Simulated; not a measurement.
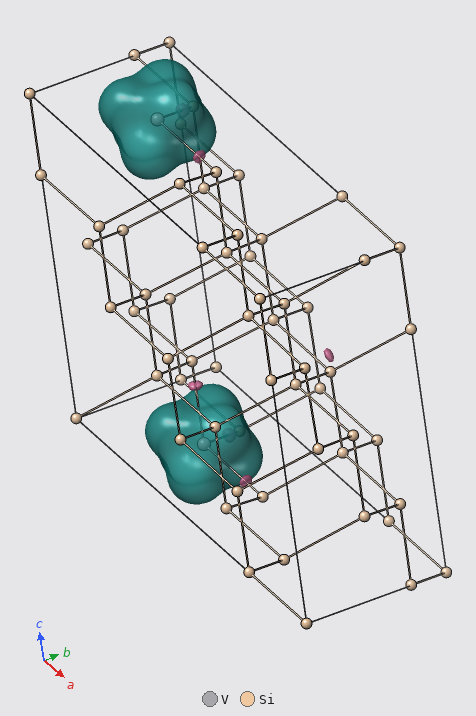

The picture shows: VSi₃₁ (cell with a defect). Isosurfaces of the magnetisation density (up minus down) at +0.015 (teal) and −0.015 e/Å³ (pink), seen slightly off an axis. Sticks mark near contacts.

Spin-polarised.

These are results of DFT PBEsol, scalar-relativistic, plane waves, PAW, not measurements.

The density is the valence pseudo-density of a PAW calculation; it isn't the true density close to the nuclei.

```xyz
32
Lattice="5.4338 5.4338 -5.4338 -5.4338 -5.4338 -5.4338 -5.4338 5.4338 5.4338" Properties=species:S:1:pos:R:3 pbc="T T T"
V    -1.3650   -1.3579   -4.0739
Si    1.3642    1.3685   -4.0666
Si    4.0685    4.0744   -4.0730
Si   -1.3611    4.0752   -4.0748
Si    1.3434    4.0711   -6.7777
Si   -1.3562    1.3718   -1.3410
Si    1.3426    4.0782   -1.3679
Si   -1.3641    1.3681   -6.8002
Si    1.3425    1.3472   -9.5001
Si   -4.0635    4.0701   -1.3706
Si   -1.3651    6.7791   -1.3435
Si    1.3639    6.7833   -4.0778
Si   -1.3633    4.0760    1.3632
Si   -4.0891    1.3676   -4.0787
Si   -4.0649    4.0792   -6.7759
Si   -6.7910    1.3468   -1.3675
Si   -2.7544   -2.7511   -5.4640
Si   -5.4030    5.4616   -0.0299
Si    2.7171    2.7196   -5.4313
Si   -2.7122    2.7157   -5.4252
Si   -5.4391   -2.7100   -2.7191
Si   -2.7506    0.0328   -2.6784
Si   -0.0111    2.7181   -2.7208
Si   -2.7163   -0.0037   -8.1477
Si    5.4248    5.4261   -5.4288
Si   -5.4424    2.7221   -2.7160
Si   -2.7113    5.4330   -2.7224
Si   -0.0093    5.4336   -5.4258
Si   -2.7193    2.7242    0.0102
Si   -5.4385   -0.0092   -5.4247
Si    0.0266    8.1223   -2.6799
Si   -2.7204    5.4283    2.7146
```

### Where is the spin, and how is it ordered?

The largest spin moments sit on V: +1.0 μB in one cell of 32 atoms: a single local moment. The cell of the calculation (32 atoms) carries 1.0 μB of net spin moment.

The PBEsol relaxation behind this (32 atoms in its input) needed 5.7 min (wall time) on 4 threads of virtual AMD Turin (Zen 5), with a peak memory of 2.6 GiB. Command: `dft run input.yaml --threads 4 --pin off --max-ram 10240MiB --backend cpu --events-out ev --progress --plain --runs-dir out`. The host was shared with other jobs. The program was a development build.
